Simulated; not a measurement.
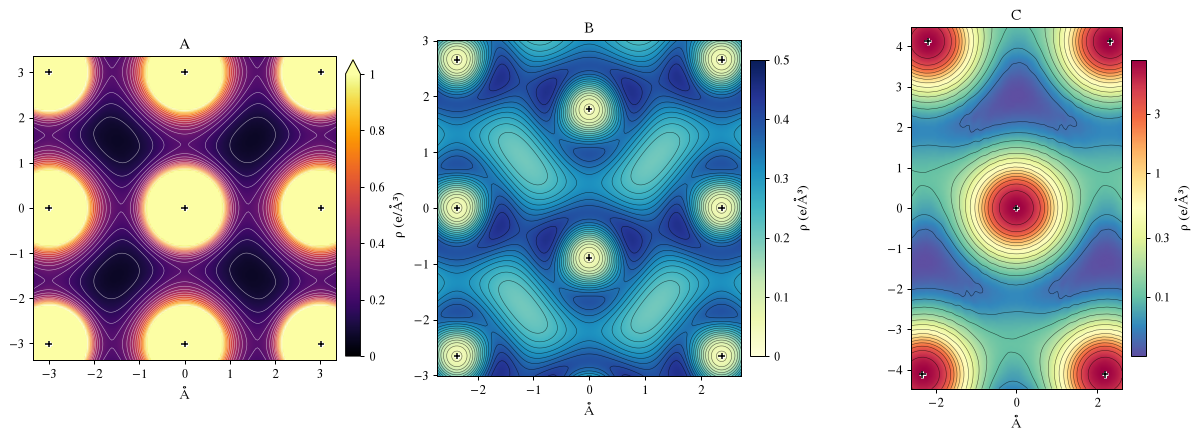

The valence pseudo-density of 3 systems, each on a plane through atoms (crosses mark nuclei in the plane).

Level of theory: DFT PBEsol, scalar-relativistic, plane waves, PAW.

System 1: Bi, the (101̄) plane of the conventional cell. Space group P-1; changed on purpose from its base cell (all atoms moved at random, cell strained at random); not relaxed (largest force 1.2 eV/Å); computed pressure about 2 GPa in this cell.

System 2: Si, the (100) plane of the conventional cell. Space group Imma; a structure from a database of computed crystals, not necessarily the ambient phase; changed on purpose from its base cell (one atom moved).

```cif
data_structure
_symmetry_space_group_name_H-M 'P 1'
_symmetry_Int_Tables_number 1
_cell_length_a 4.7427
_cell_length_b 4.7427
_cell_length_c 2.6585
_cell_angle_alpha 90.000
_cell_angle_beta 90.000
_cell_angle_gamma 90.000
_cell_volume 59.80
loop_
_atom_site_label
_atom_site_type_symbol
_atom_site_fract_x
_atom_site_fract_y
_atom_site_fract_z
_atom_site_occupancy
Si1 Si 0.50000 0.75000 0.16732 1
Si2 Si 0.00000 0.25000 0.66732 1
Si3 Si 0.50000 0.25000 0.83268 1
Si4 Si 0.00000 0.75000 0.33268 1
```

System 3: InTe, the (001) plane of the conventional cell. Space group Fm-3m; changed on purpose from its base cell (strained, and its atoms moved where the space group lets them); computed pressure about 4 GPa in this cell; computed without spin polarisation.

```yaml
crystal:
  lattice:
    - [6.02330, 0.00000, 0.00000]
    - [0.00000, 6.02330, 0.00000]
    - [0.00000, 0.00000, 6.02330]
  atoms:
    - { symbol: In, position: [0.00000, 0.00000, 0.00000] }
    - { symbol: In, position: [0.50000, 0.50000, 0.00000] }
    - { symbol: In, position: [0.50000, 0.00000, 0.50000] }
    - { symbol: In, position: [0.00000, 0.50000, 0.50000] }
    - { symbol: Te, position: [0.50000, 0.00000, 0.00000] }
    - { symbol: Te, position: [0.00000, 0.50000, 0.00000] }
    - { symbol: Te, position: [0.00000, 0.00000, 0.50000] }
    - { symbol: Te, position: [0.50000, 0.50000, 0.50000] }
```

**Match each panel to its system.**

Panel A is system 3, InTe: the plane holds In and Te. In–Te (3.01 Å): ρ at the midpoint is about 0.26 e/Å³. Panel B is system 2, Si: the plane holds Si. Si–Si (2.53 Å): ρ at the midpoint is about 0.4 e/Å³. Panel C is system 1, Bi: the plane holds Bi.

Cost: 3 timed runs behind this (PBEsol single point; inputs of 2 atoms) needed 14 to 96 s of wall time each, on one thread (processor not recorded). Launch command: `dft run input.yaml --threads 1 --pin off --max-ram 1331MiB --backend cpu --events-out ev --progress --plain --runs-dir out`. The program was a development build.
